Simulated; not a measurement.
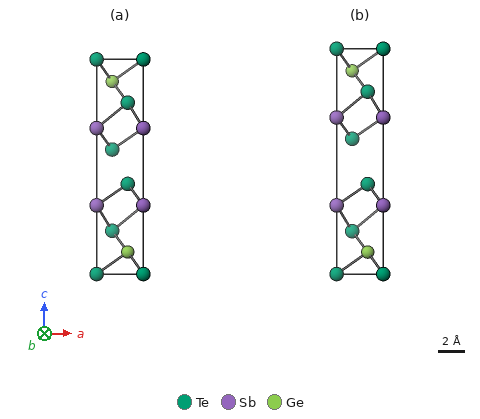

The structure of solid Ge2Sb2Te5 (set up in P-3m1) before (left) and after (right) a relaxation, at one scale.

Style: ball-and-stick. Shown: the cell of the calculation, along the b axis.

The run lets cell and atoms move.

Method: Kohn-Sham DFT of a periodic cell, PBE, built-in PAW.

Input
```yaml
crystal:
  lattice:
    - [4.2940644248, 0.0, 0.0]
    - [-2.1470322124, 3.7187688774, 0.0]
    - [0.0, 0.0, 17.101346]
  atoms:
    - { symbol: Te, position: [0.6666666667, 0.3333333333, 0.419892] }
    - { symbol: Te, position: [0.3333333333, 0.6666666667, 0.580108] }
    - { symbol: Te, position: [0.3333333333, 0.6666666667, 0.201542] }
    - { symbol: Te, position: [0.6666666667, 0.3333333333, 0.798458] }
    - { symbol: Te, position: [0.0, 0.0, 0.0] }
    - { symbol: Sb, position: [0.0, 0.0, 0.320068] }
    - { symbol: Sb, position: [0.0, 0.0, 0.679932] }
    - { symbol: Ge, position: [0.6666666667, 0.3333333333, 0.102895] }
    - { symbol: Ge, position: [0.3333333333, 0.6666666667, 0.897105] }
hamiltonian:
  xc: pbe
  pseudopotentials: { kind: paw }
kpoints:
  mp_grid: { grid: [5, 5, 2] }
scf:
  occupations: { method: fermi_dirac, width: 0.05 }
output:
  forces: true
  stress: true
  eigenvalues: true
relax:
  f_tol: 0.01
  max_steps: 40
  cell: { stress_tol: 0.05 }
```

Run as
```bash
dft run input.yaml --threads 4 --pin off --max-ram 11264MiB --backend cpu --events-out ev --progress --plain --runs-dir out
```

Question: Describe what moved and what it gained.

Answer: The energy falls by 6.7 meV per atom in 6 accepted moves (7 points after the start). The largest force component goes from 0.12 to 0.0035 eV/Å. The pressure goes from 0.30 to 0.01 GPa. At 1 point the geometry stayed and the basis and grid were re-selected for the new cell (energy shift of 0.2 meV per atom at most each time). The largest moves relative to the cell, 0.36 Å, are those of Te atoms. By element the largest moves are Te 0.36 Å, Sb 0.27 Å, Ge 0.10 Å. The volume changes by +4.6 %, with a = b 4.294 → 4.287 Å (−0.2 %), c 17.101 → 17.945 Å (+4.9 %). Some distances before and after: Sb–Te 3.202 → 3.218 Å, Ge–Te 2.999 → 2.984 Å, Ge–Te 3.040 → 3.031 Å, Sb–Te 3.010 → 3.001 Å. The space group stays P-3m1 (No. 164). Cost: 37 s on 4 threads of Arm Neoverse V1, on a shared host, peak memory 0.94 GiB.

Limits of the set-up: layers or molecules are held without a dispersion correction, so any spacing between them is unreliable.
